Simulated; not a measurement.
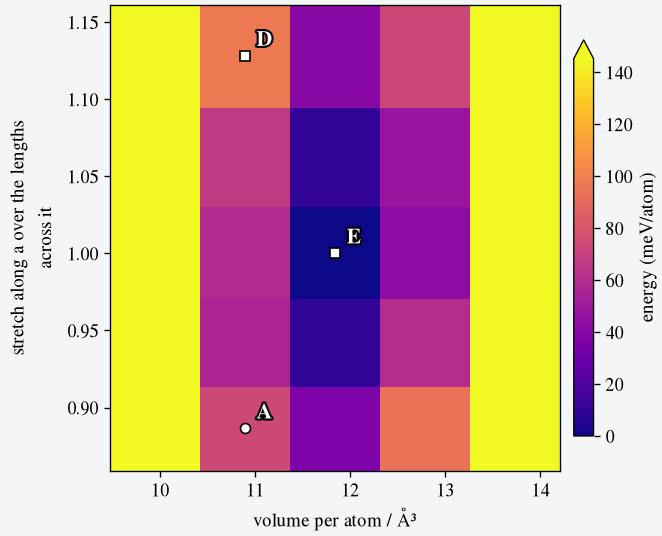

SnO2 (P4_2/mnm, No. 136; 6 atoms in the cell). 
- The energy is mapped over volume and the cell's shape.
- First axis: volume per atom. Second axis: stretch along a over the lengths across it, relative to the relaxed cell.
- Relaxed at each point: the atoms inside the fixed cell.
- The grid has 5 × 5 points.
- Points are written as (first, second).
- All energies are given in meV/atom relative to the lowest grid point.
- Theory: DFT LDA, scalar-relativistic, plane waves, PAW. Settings: cutoff 520 eV, k-mesh 6×6×10 in the order of the run's cell vectors, gaussian smearing 0.05 eV, no spin polarisation.

Drawn: one coloured cell a grid point, one colour for all values above the top of the scale, lettered points.

Is D the lowest point of the computed grid?

No. D lies 96 meV/atom above the lowest grid point, which is at (11.84 Å³, 1.000).

Rank the lettered points by energy, lowest first.

E (0 meV/atom), A (73 meV/atom), D (96 meV/atom).

PAW datasets: the set soft_1.

The run behind this (6 atoms in its input) needed 29 min of wall time on 2 threads of Arm Neoverse N1. Launch command: `dft run input.yaml --threads 2 --pin off --max-ram 4096MiB --backend cpu --events-out ev --progress --plain --runs-dir out`. The host was shared, and the program was a development build.
